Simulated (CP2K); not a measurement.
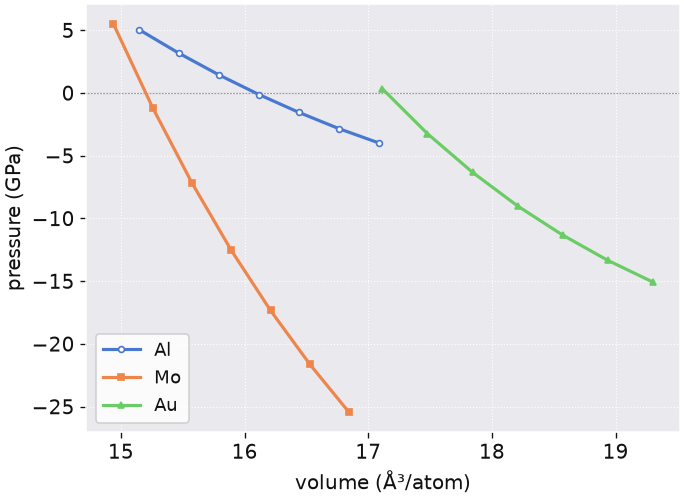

The picture above shows the pressure against volume, with one curve for each element, for Al, Au and Mo (all in space group Im-3m (No. 229)).

Method: DFT in Gaussian orbitals with a plane-wave density, no spin polarisation; energies at scaled volumes of the given cell, shape and fractions fixed, counted from the fit's minimum, third-order Birch-Murnaghan fit (CP2K 2026.2). Level: LDA.

occupations Fermi–Dirac; potentials GTH PADE with UZH TZVP basis.

Settings that differ: Al: density cutoff 6120 eV, k mesh 12×12×12, smearing width 0.05 eV; Mo: density cutoff 6120 eV, k mesh 12×12×12, smearing width 0.1 eV; Au: density cutoff 6800 eV, k mesh 11×11×11, smearing width 0.05 eV.

The numbers behind the figure:

Al:
| volume (Å³/atom) | pressure (GPa) |
| --- | --- |
| 15.15 | 5.04 |
| 15.47 | 3.16 |
| 15.79 | 1.44 |
| 16.12 | −0.12 |
| 16.44 | −1.54 |
| 16.76 | −2.83 |
| 17.08 | −3.97 |

Mo:
| volume (Å³/atom) | pressure (GPa) |
| --- | --- |
| 14.94 | 5.53 |
| 15.26 | −1.16 |
| 15.57 | −7.16 |
| 15.89 | −12.53 |
| 16.21 | −17.33 |
| 16.53 | −21.62 |
| 16.85 | −25.46 |

Au:
| volume (Å³/atom) | pressure (GPa) |
| --- | --- |
| 17.11 | 0.33 |
| 17.48 | −3.24 |
| 17.84 | −6.32 |
| 18.21 | −9.00 |
| 18.57 | −11.32 |
| 18.94 | −13.33 |
| 19.30 | −15.06 |

Limits of the calculation: the fit and the printed pressures may not fully agree, or the minimum may lie near the end of the range (Au); spin-orbit coupling left out, heavy elements (Au).

Cost: 3 timed runs behind this (LDA equation of state) took 5.7 to 18 min of wall time each, on one thread of various Arm Neoverse and Intel Xeon processors. The hosts were shared with other jobs, which can slow a run.
